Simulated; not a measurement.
# Ta2O5 (Pmmm): settings compared

The runs below take Ta2O5 through relaxation of cell and atoms, with PBE, r2SCAN.

All numbers are computed with an electronic-structure code; they aren't measurements. Logs are shortened: lines on timing, memory, paths and dates and some standing lists are left out, and cuts for length are marked.

## (1) The structure

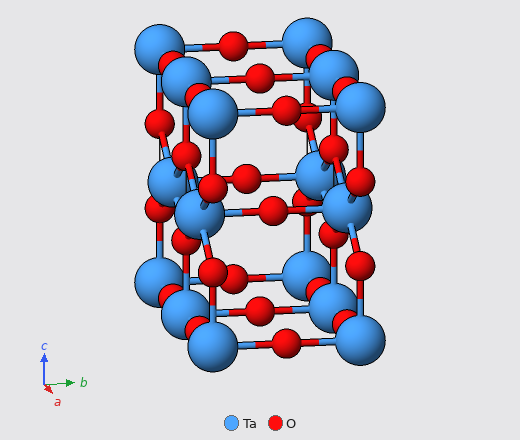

The structure, seen slightly off an axis (tantalum blue, oxygen red).

## (2) Relaxation of cell and atoms, PBE

The input, input.yaml:

```yaml
crystal:
  lattice:
    - [3.677, 0.0, 0.0]
    - [0.0, 3.897, 0.0]
    - [0.0, 0.0, 6.217]
  atoms:
    - { symbol: Ta, position: [0.0, 0.0, 0.0] }
    - { symbol: Ta, position: [0.5, 0.0, 0.5] }
    - { symbol: O, position: [0.0, 0.5, 0.0] }
    - { symbol: O, position: [0.5, 0.0, 0.0] }
    - { symbol: O, position: [0.5, 0.5, 0.5] }
    - { symbol: O, position: [0.0, 0.0, 0.681] }
    - { symbol: O, position: [0.0, 0.0, 0.319] }
hamiltonian:
  xc: pbe
  pseudopotentials: { kind: paw }
kpoints:
  mp_grid: { grid: [7, 7, 5] }
scf:
  occupations: { method: fermi_dirac, width: 0.05 }
output:
  forces: true
  stress: true
  eigenvalues: true
relax:
  f_tol: 0.01
  max_steps: 40
  cell: { stress_tol: 0.05 }
```

Potentials or basis: built-in PAW.

Command:

```console
dft run input.yaml --threads 4 --pin off --max-ram 11264MiB --backend cpu --events-out ev --progress --plain --runs-dir out
```

The log of the run:

```text
Warning: RAYON_NUM_THREADS=4 ignored (pool sized by the plan → 4); use --threads N
Engine: dft, x86_64-unknown-linux-gnu
Pseudopotentials: kind: paw
Pseudopotential: Ta, paw, valence charge 13, recommended cutoff 420 eV (normal), Ta.paw
Pseudopotential: O, paw, valence charge 6, recommended cutoff 420 eV (normal), O.paw
Functional definition: PBE
  parameter kappa = 0.804
  parameter beta = 0.06672455060314922
  exchange = pbe_x(kappa = kappa, mu = beta*pi^2/3)
  correlation = pbe_c(beta = beta)
Crystal: 7 atoms, lattice volume = 89.085 Å³
Basis set: ecut = 420 eV, 1749 PW (Γ), exchange–correlation on 50×54×90 points (8 copies of the dense FFT grid, shifted against one another)
Bands: 35, of which v1, the nominal top of the filled ones, is band 28 counted from 1 (27 counted from 0)
Symmetry: 8 space group operations
Space group: Pmmm (ITA 47), of the structure as read, at distance tolerance 4.5e-5 Å
k-points: 48 of 245
Non-local potential: Ta, projectors of the file, l = 0: 3, l = 1: 2, l = 2: 2, l = 3: 1
Non-local potential: O, projectors of the file, l = 0: 2, l = 1: 2, l = 2: 1
PAW form: soft (Blöchl's): semilocal exchange-correlation on the pseudo side does not see the compensation charge
PAW one-centre angular grid: Ta, 590 points (default); XC on 64 Gauss nodes
PAW one-centre angular grid: O, 110 points (default); XC on 64 Gauss nodes
Initial density: superposition of atomic densities (neutral atoms: chi_scale 0, normalization atom), corrected by the library's trained network
Initial wavefunctions: pseudopotential atomic-orbital guess
Functional: x = pbe(κ = 0.804, μ = 0.2195149727645171), c = pbe(β = 0.06672455060314922)
SCF iter   1: F=—  HF=-22706.749554 eV  |F-HF|=—  |Δ(HF+E_count)|=         —  Δρ=8.10e-3  dr2=7.09e-2  ethr=1.77e-3  ⟨swp⟩=5.8  Hψ=6992  notcnv=0  defer=9
preconditioner: auto → Resta (q_TF=auto, 2.525 Å⁻¹)  ε∞=6.2  [insulator: Δε(μ)=0.671 eV  Ē_g=10.894 eV  σ=0.050 eV  W_gap=1.00  n_scr=20 (ndim 8)  ℏωp=24.9 eV  f_vac=0.093  D(μ)=0.00/eV (n_scr^D=0)  ε∞_Penn≈6.2]
SCF iter   2: F=—  HF=-22706.737188 eV  |F-HF|=—  |Δ(HF+E_count)|=   1.24e-2  Δρ=4.04e-3  dr2=1.26e-2  ethr=1.27e-4  ⟨swp⟩=2.2  Hψ=2903  notcnv=0  defer=50
SCF iter   3: F=—  HF=-22706.735725 eV  |F-HF|=—  |Δ(HF+E_count)|=   1.46e-3  Δρ=1.99e-3  dr2=4.39e-3  ethr=2.26e-5  ⟨swp⟩=2.1  Hψ=2241  notcnv=0  defer=50
SCF iter   4: F=—  HF=-22706.735333 eV  |F-HF|=—  |Δ(HF+E_count)|=   3.93e-4  Δρ=4.56e-4  dr2=2.12e-4  ethr=7.84e-6  ⟨swp⟩=2.8  Hψ=2948  notcnv=0  defer=50
SCF iter   5: F=—  HF=-22706.735393 eV  |F-HF|=—  |Δ(HF+E_count)|=   6.01e-5  Δρ=3.87e-4  dr2=1.19e-4  ethr=3.78e-7  ⟨swp⟩=2.0  Hψ=2600  notcnv=0  defer=50
SCF iter   6: F=—  HF=-22706.735377 eV  |F-HF|=—  |Δ(HF+E_count)|=   1.56e-5  Δρ=9.32e-5  dr2=7.47e-6  ethr=2.12e-7  ⟨swp⟩=2.0  Hψ=2502  notcnv=0  defer=50
SCF iter   7: F=—  HF=-22706.735495 eV  |F-HF|=—  |Δ(HF+E_count)|=   1.18e-4  Δρ=6.42e-5  dr2=2.85e-6  ethr=1.33e-8  ⟨swp⟩=2.2  Hψ=2965  notcnv=0  defer=50
SCF iter   8: F=—  HF=-22706.735495 eV  |F-HF|=—  |Δ(HF+E_count)|=   8.09e-8  Δρ=2.15e-5  dr2=3.53e-7  ethr=5.09e-9  ⟨swp⟩=2.0  Hψ=2484  notcnv=0  defer=50
SCF iter   9: F=-22706.735495 eV  HF=-22706.735495 eV  |F-HF|=2.13e-9  |Δ(HF+E_count)|=   1.68e-7  Δρ=6.22e-6  dr2=4.49e-8  ethr=1.79e-10  ⟨swp⟩=9.2  Hψ=6893  notcnv=0
SCF 1 converged in 9 iterations: F = -22706.735495 eV  dr2 = 4.49e-8
relax step   1: F+E_penalty+E_count = -22706.73549483 eV  Δ(F+E_penalty+E_count) = +0.000e0 eV  max|allowed force component| = 8.487e-1 eV/Å  Δτ_max = 0.0000 Å  P = +8.563 GPa  Ω = 89.085 Å³  (9 SCF iters, dr2 threshold 1.00e-7 eV, accepted)
Crystal: 7 atoms, lattice volume = 93.521 Å³
Basis set: ecut = 420 eV, 1817 PW (Γ), exchange–correlation on 50×54×90 points (8 copies of the dense FFT grid, shifted against one another)
Initial density: handed on by an earlier stage of this run
Initial wavefunctions: those handed on with the density
iter 1 solved again at ethr=1.75e-4 eV; its pass at ethr=3.10e-3 eV (dr2=9.77e-2 eV) is discarded
SCF iter   1: F=—  HF=-22706.951613 eV  |F-HF|=—  |Δ(HF+E_count)|=         —  Δρ=1.05e-2  dr2=9.94e-2  ethr=1.75e-4  ⟨swp⟩=1.6  Hψ=9451  notcnv=0
preconditioner: auto → Resta (q_TF=auto, 2.505 Å⁻¹)  ε∞=6.3  [insulator: Δε(μ)=0.208 eV  Ē_g=10.518 eV  σ=0.050 eV  W_gap=0.75  n_scr=20 (ndim 8)  ℏωp=24.3 eV  f_vac=0.114  D(μ)=0.38/eV (n_scr^D=0)  ε∞_Penn≈6.3]
SCF iter   2: F=—  HF=-22706.932291 eV  |F-HF|=—  |Δ(HF+E_count)|=   1.93e-2  Δρ=4.24e-3  dr2=1.74e-2  ethr=1.75e-4  ⟨swp⟩=2.1  Hψ=2912  notcnv=0
[... 77 lines left out ...]
iter 1 solved again at ethr=1.85e-8 eV; its pass at ethr=3.10e-3 eV (dr2=1.04e-5 eV) is discarded
SCF iter   1: F=—  HF=-22706.973625 eV  |F-HF|=—  |Δ(HF+E_count)|=         —  Δρ=7.80e-5  dr2=5.68e-7  ethr=1.85e-8  ⟨swp⟩=4.0  Hψ=12268  notcnv=0
preconditioner: auto → Resta (q_TF=auto, 2.505 Å⁻¹)  ε∞=6.3  [insulator: Δε(μ)=0.477 eV  Ē_g=10.579 eV  σ=0.050 eV  W_gap=0.98  n_scr=20 (ndim 8)  ℏωp=24.3 eV  f_vac=0.108  D(μ)=0.03/eV (n_scr^D=0)  ε∞_Penn≈6.3]
SCF iter   2: F=—  HF=-22706.973728 eV  |F-HF|=—  |Δ(HF+E_count)|=   1.03e-4  Δρ=3.98e-5  dr2=2.81e-7  ethr=1.01e-9  ⟨swp⟩=3.0  Hψ=3983  notcnv=0
SCF iter   3: F=—  HF=-22706.973741 eV  |F-HF|=—  |Δ(HF+E_count)|=   1.32e-5  Δρ=2.35e-5  dr2=3.70e-8  ethr=5.02e-10  ⟨swp⟩=2.0  Hψ=2403  notcnv=0
SCF iter   4: F=—  HF=-22706.973750 eV  |F-HF|=—  |Δ(HF+E_count)|=   8.54e-6  Δρ=3.41e-6  dr2=3.19e-9  ethr=6.61e-11  ⟨swp⟩=2.0  Hψ=2395  notcnv=0
SCF iter   5: F=—  HF=-22706.973750 eV  |F-HF|=—  |Δ(HF+E_count)|=   1.50e-7  Δρ=9.66e-7  dr2=1.02e-9  ethr=5.69e-12  ⟨swp⟩=2.0  Hψ=2507  notcnv=0
SCF iter   6: F=—  HF=-22706.973750 eV  |F-HF|=—  |Δ(HF+E_count)|=  1.89e-10  Δρ=7.20e-7  dr2=4.54e-10  ethr=1.83e-12  ⟨swp⟩=2.0  Hψ=2570  notcnv=0
SCF iter   7: F=-22706.973750 eV  HF=-22706.973750 eV  |F-HF|=3.64e-11  |Δ(HF+E_count)|=  8.80e-10  Δρ=1.60e-7  dr2=2.41e-11  ethr=1.00e-12  ⟨swp⟩=3.0  Hψ=6550  notcnv=0
SCF 9 converged in 7 iterations: F = -22706.973750 eV  dr2 = 2.41e-11
relax step   9: F+E_penalty+E_count = -22706.97374985 eV  Δ(F+E_penalty+E_count) = -1.345e-3 eV  max|allowed force component| = 1.625e-5 eV/Å  Δτ_max = 0.0000 Å  P = +0.008 GPa  Ω = 93.578 Å³  stress off target by 2.75e-2 GPa  SCF on the basis re-selected at this cell (its energy is not comparable with the rows above)  (7 SCF iters)
basis re-selected at this cell: Δ(F+E_penalty+E_count) = -1.345e-3 eV, ΔP = +0.009 GPa vs the last step (what re-selecting the basis moved, of the pressure what is left beyond the Pulay correction that the steps carried, after the strain that the cell walked since its last selection, with what the two solves' SCF thresholds leave and, on support functions, any second-order correction that the steps lacked; it is no measure of the basis error at this ecutwfc). This SCF's stress stands 2.75e-2 GPa from its target on what of the cell is left free (relax.cell.stress_tol is 5.00e-2 GPa) and its largest allowed force component is 1.62e-5 eV/Å (relax.f_tol is 1.00e-2 eV/Å): within both
SCF converged after 7 iterations
Free energy (F): -22706.973750 eV
Harris-Foulkes:  -22706.973750 eV  (|F-HF|=3.64e-11)
Internal energy: -22706.973245 eV  (E = F + TS)
E sigma→0 (E₀):  -22706.973497 eV
Entropy (-TS):   -0.000505 eV (-0.072 meV/atom)
Fermi energy:    8.677897 eV
--- Per-component energies (eV) ---
  E_band       = -510.730088
  E_kinetic    = 1596.537736
  E_local      = -3832.620989  (includes V_loc(G=0)·N_el)
  E_nonlocal   = 267.213614
  E_hartree    = 1367.471944
  E_xc         = -801.411727
  E_vxc        = -872.673735  (∫ρ·V_xc dr)
  E_paw        = -17583.464444  (= ΣΔE_a)
  E_vpaw       = -404.143420  (= ΣTr[D̂ρ^β])
  E_aug_tail   = 0.012744  (compensation charges beyond the density's cutoff)
  E_ewald      = -3720.712122
  E_smearing   = -0.000505  (= −TS)
  E_closure    = 0.000000  (closes the sum)
  Σ components = -22706.973750   (vs F -22706.973750, Δ=0.00e0)
--- Forces (eV/Å), atoms counted from 1 ---
  atom   1  Ta     0.00000000     0.00000000     0.00000000
  atom   2  Ta     0.00000000     0.00000000     0.00000000
  atom   3  O      0.00000000     0.00000000     0.00000000
  atom   4  O      0.00000000    -0.00000000     0.00000000
  atom   5  O      0.00000000     0.00000000     0.00000000
  atom   6  O     -0.00000000     0.00000000     0.00001625
  atom   7  O      0.00000000    -0.00000000    -0.00001625
  max |Σ_I F_I| component: 3.39e-21 eV/Å
--- Stress (GPa, compression-positive) ---
       -0.006386      -0.000000       0.000000
       -0.000000       0.001719      -0.000000
        0.000000      -0.000000       0.027529
  P = ⅓ Tr σ = 0.0076 GPa (0.076 kbar)
--- Band table (eV; the first three rows and the last of 48) ---
  k-point 0: bands = ["-61.6271", "-59.1805", "-28.1795", "-27.9060", "-27.8003", "-25.9909", "-25.8554", "-25.6433", "-10.6069", "-10.2531", "-9.8878", "-8.6550", "-8.6143", "1.8112", "2.8003", "4.7270", "4.8042", "4.8477", "5.4486", "5.5829", "5.7758", "6.1399", "6.4838", "6.5832", "6.8466", "7.4821", "7.6115", "7.8006", "8.9431", "9.3928", "9.7285", "10.6000", "10.8611", "11.7792", "12.9440"]
  k-point 1: bands = ["-61.6271", "-59.1805", "-28.1791", "-27.9060", "-27.8003", "-25.9909", "-25.8562", "-25.6433", "-10.5658", "-10.2580", "-9.8452", "-8.7948", "-8.5891", "2.0927", "2.8483", "4.6603", "4.8264", "4.8284", "5.4264", "5.4754", "5.8623", "6.1319", "6.4370", "6.4935", "6.5317", "7.2835", "7.6032", "7.7999", "9.1554", "9.3958", "9.8125", "10.8020", "10.8561", "11.6812", "13.3799"]
  k-point 2: bands = ["-61.6271", "-59.1805", "-28.1785", "-27.9060", "-27.8002", "-25.9910", "-25.8574", "-25.6433", "-10.4962", "-10.2690", "-9.7373", "-9.0244", "-8.5823", "2.6818", "2.9352", "4.5401", "4.7940", "4.8586", "5.3299", "5.4044", "5.6550", "6.0184", "6.1175", "6.3290", "6.4631", "7.1694", "7.5910", "7.7989", "9.4007", "9.4964", "9.9656", "10.8480", "11.1512", "11.5052", "14.0111"]
  k-point 47: bands = ["-61.6251", "-59.1788", "-28.1593", "-28.0023", "-27.8924", "-26.2059", "-25.8399", "-25.7438", "-9.3940", "-9.1600", "-8.9735", "-8.1025", "-7.2450", "1.2146", "1.6002", "2.0852", "2.7099", "3.0299", "3.0903", "3.8527", "4.0454", "4.4013", "5.0190", "5.2496", "5.3808", "6.3579", "7.5128", "8.4144", "9.4217", "11.7054", "11.8456", "12.5655", "13.9933", "14.2207", "15.7182"]
--- Relaxed structure (7 steps of the walk, 7 accepted, 2 SCFs on fresh bases) ---
  F+E_penalty+E_count = -22706.97374985 eV   max|allowed force component| = 1.625e-5 eV/Å   (the final SCF, on the basis selected at the relaxed cell)
  cell:  # Å, volume = 93.5782 Å³
    - [3.692119249957193, -8.126303112556202e-34, -4.439847025156289e-33]
    - [-8.612511076864704e-34, 3.884313031520402, -8.87508763408619e-34]
    - [-8.311088605050767e-33, -1.4158691255097212e-33, 6.525065206787908]
  atoms:
    - { symbol: Ta, position: [-1.8669759880315013e-34, -2.897817305224548e-70, 2.4913306199256656e-21] }
    - { symbol: Ta, position: [0.5, -2.1382117680737565e-50, 0.49999999999999994] }
    - { symbol: O, position: [2.615311527336768e-34, 0.5, 2.4913306199256656e-21] }
    - { symbol: O, position: [0.5, 2.138302579449605e-50, 2.4913306199256652e-21] }
    - { symbol: O, position: [0.5, 0.5, 0.49999999999999994] }
    - { symbol: O, position: [-4.078580066657333e-34, 0.0, 0.6796633363791196] }
    - { symbol: O, position: [-1.1804298500084511e-33, -2.1382117680737565e-50, 0.32033666362088037] }
```

Wall time 21 s (4 threads of Intel Xeon Platinum 8259CL at 2.50GHz (Skylake/Cascade Lake), shared host); peak memory 0.55 GiB.

Results:

```yaml
Free_energy: -22706.9737 eV
Relaxed_volume: 13.37 Å³/atom
Relaxed_cell: a = 3.692 Å, b = 3.884 Å, c = 6.525 Å, α = 90.00°, β = 90.00°, γ = 90.00°
Space_group_after_relaxing_to_0.05_Å: Pmmm (No. 47)
Energy_gained_by_relaxing: 34.0 meV/atom
Ionic_steps: 9
Pressure_after_relaxing: 0.0 GPa
Band_gap_on_the_k_mesh: 0.48 eV, indirect (least direct gap 0.71 eV)
```

Step by step:
```
step  energy change (eV)  largest force (eV/Å)  volume (Å³)
   1              0.0000                0.8487        89.09
   2             -0.1934                0.6037        93.52
   3             -0.2079                0.0497        93.28
   4             -0.2099                0.0031        93.23
   5             -0.2098                0.0006        93.27
   6             -0.2373                0.0011        93.27
   7             -0.2371                0.0045        93.53
   8             -0.2369                0.0000        93.58
   9             -0.2383                0.0000        93.58
```

Final structure:
```yaml
crystal:
  lattice:
    - [3.69212, 0.00000, 0.00000]
    - [0.00000, 3.88431, 0.00000]
    - [0.00000, 0.00000, 6.52507]
  atoms:
    - { symbol: Ta, position: [0.00000, 0.00000, 0.00000] }
    - { symbol: Ta, position: [0.50000, 0.00000, 0.50000] }
    - { symbol: O, position: [0.00000, 0.50000, 0.00000] }
    - { symbol: O, position: [0.50000, 0.00000, 0.00000] }
    - { symbol: O, position: [0.50000, 0.50000, 0.50000] }
    - { symbol: O, position: [0.00000, 0.00000, 0.67966] }
    - { symbol: O, position: [0.00000, 0.00000, 0.32034] }
```

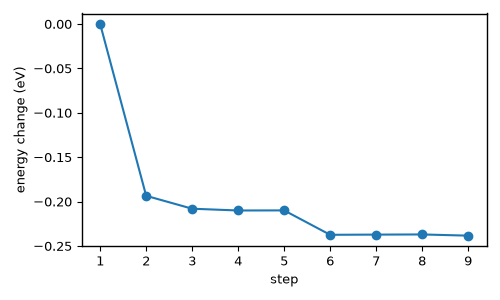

Energy along the run.

Caveat: odd divisions of the mesh miss points on the zone boundary, where band edges often lie, so the gap on the mesh can be too wide; the plane-wave basis is chosen anew once the cell has moved, so the energies of steps on either side of that aren't comparable; the pressure holds a Pulay correction of +0.6 GPa for the finite cutoff; spin-orbit coupling is left out, which moves the levels of the heavy elements.

## (3) Relaxation of cell and atoms, r2SCAN

input.yaml: that of step 2 with these lines changed.

```diff
@@ -14,3 +14,3 @@
 hamiltonian:
-  xc: pbe
+  xc: r2scan
   pseudopotentials: { kind: paw }
@@ -24,2 +24,6 @@
   eigenvalues: true
+  write_density: true
+  write_potential: true
+  elf: true
+  volumetric_format: npy
 relax:
```

Potentials or basis: built-in PAW.

Command:

```console
dft run input.yaml --threads 4 --pin off --max-ram 11264MiB --backend cpu --events-out ev --progress --plain --runs-dir out
```

Wall time 30 s (4 threads of Intel Xeon Platinum 8259CL at 2.50GHz (Skylake/Cascade Lake), shared host); peak memory 0.72 GiB.

Results (log left out):

```yaml
Free_energy: -22737.8027 eV
Relaxed_volume: 13.04 Å³/atom
Relaxed_cell: a = 3.666 Å, b = 3.858 Å, c = 6.457 Å, α = 90.00°, β = 90.00°, γ = 90.00°
Space_group_after_relaxing_to_0.05_Å: Pmmm (No. 47)
Energy_gained_by_relaxing: 22.4 meV/atom
Ionic_steps: 6
Pressure_after_relaxing: 0.0 GPa
Band_gap_on_the_k_mesh: 0.79 eV, indirect (least direct gap 1.07 eV)
```

The path:
```
step  energy change (eV)  largest force (eV/Å)  volume (Å³)
   1              0.0000                0.7840        89.09
   2             -0.1440                0.5681        91.13
   3             -0.1549                0.0706        91.18
   4             -0.1558                0.0024        91.28
   5             -0.1558                0.0001        91.30
   6             -0.1570                0.0006        91.30
```

Final structure:
```yaml
crystal:
  lattice:
    - [3.66572, 0.00000, 0.00000]
    - [0.00000, 3.85751, 0.00000]
    - [0.00000, 0.00000, 6.45671]
  atoms:
    - { symbol: Ta, position: [0.00000, 0.00000, 0.00000] }
    - { symbol: Ta, position: [0.50000, 0.00000, 0.50000] }
    - { symbol: O, position: [0.00000, 0.50000, 0.00000] }
    - { symbol: O, position: [0.50000, 0.00000, 0.00000] }
    - { symbol: O, position: [0.50000, 0.50000, 0.50000] }
    - { symbol: O, position: [0.00000, 0.00000, 0.67967] }
    - { symbol: O, position: [0.00000, 0.00000, 0.32033] }
```

Levels at points of the mesh, in eV from the valence-band top:
| k point | band 26 | band 27 | band 28 | band 29 | band 30 | band 31 |
| --- | --- | --- | --- | --- | --- | --- |
| (0.00, 0.00, 0.00) | -0.95 | -0.81 | -0.65 | 0.92 | 1.35 | 1.66 |

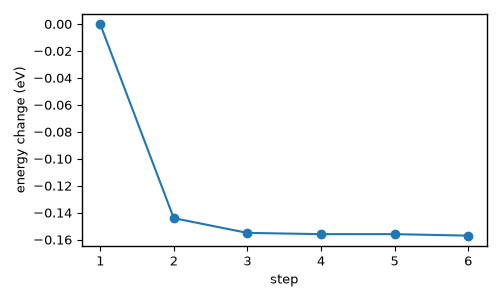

Energy along the run.

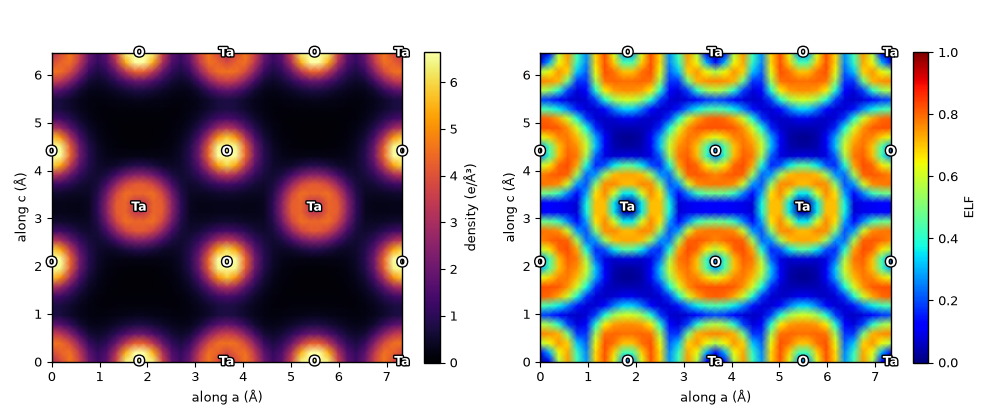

Density (left) and ELF (right) in the ac plane at y = 0.000 (fractional), which holds Ta and O. Only atoms in the plane are labelled; the density scale stops at 6.64 e/Å³. Both are smooth PAW fields of the valence electrons: close to the nuclei they are not physical.

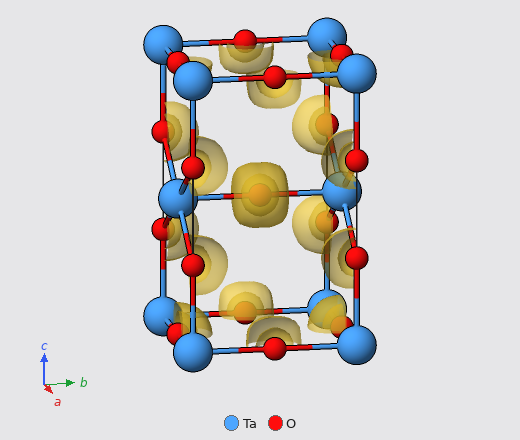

Surface of ELF = 0.78, just under the lower of the main maxima, in one cell; it is cut at the cell's faces.

The highest ELF values outside the cores: 0.84 in the shell around O, 0.6 Å from O; 0.84 beside O, off the lines to its neighbours, 0.6 Å from O.

Caveat: odd divisions of the mesh miss points on the zone boundary, where band edges often lie, so the gap on the mesh can be too wide; the plane-wave basis is chosen anew once the cell has moved, so the energies of steps on either side of that aren't comparable; spin-orbit coupling is left out, which moves the levels of the heavy elements; the PAW data sets come from PBE, with cores solved anew for the run's functional, which leaves a small shift of forces and pressure. Zero-point motion and thermal expansion aren't in these numbers.
